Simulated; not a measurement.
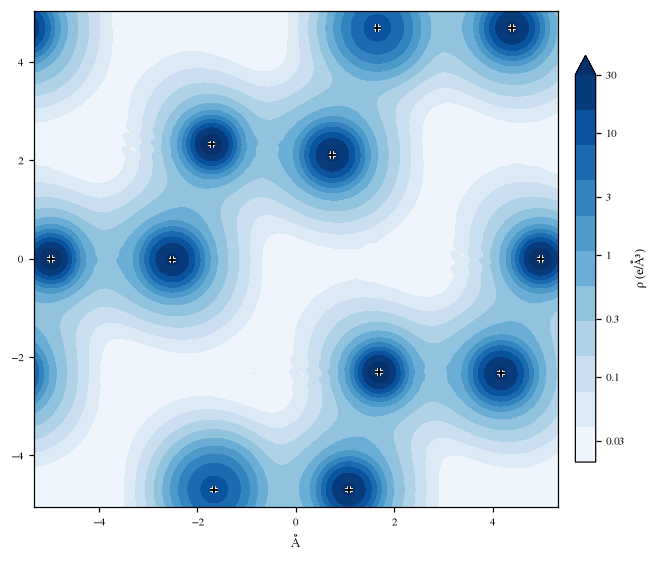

The valence charge density (pseudo) on a plane through atoms (crosses mark nuclei in the plane).

Level of theory: DFT PBE, scalar-relativistic, plane waves, PAW.

Candidates:
A. Hf5VSi6O24 (cell with a defect), a = 6.64 Å, b = 6.64 Å, c = 10.17 Å, α = 109.06°, β = 109.06°, γ = 90.00°. Spin-polarised.
B. Ga2O3, a = 12.45 Å, b = 3.08 Å, c = 5.88 Å, α = 90.00°, β = 103.70°, γ = 90.00°. Space group C2/m; a cell that goes back to a database of computed crystals (as listed there, or changed since), not necessarily the ambient phase.
C. Ga15As16Pb (cell with a defect), a = 9.95 Å, b = 9.95 Å, c = 9.95 Å, α = 109.47°, β = 109.47°, γ = 109.47°. Computed without spin polarisation.

> Which system is this?

Candidate C: Ga15As16Pb on the (011̄) plane of the calculation cell, which holds Pb, Ga and As. Ga–As (2.47 Å): the density is about 0.49 e/Å³ at the midpoint, with its minimum of 0.43 e/Å³ about 1.1 Å from Ga. As–Pb (2.74 Å): ρ at the midpoint is about 0.39 e/Å³.

Wall times: PBE cell relaxation (10 atoms), 45 s; PBE relaxation (2 runs, 32 to 36 atoms), 52 to 84 s each. They ran on 8 threads of Arm Neoverse V1. This isn't a like-for-like benchmark. The hosts were shared, and the program was a development build.
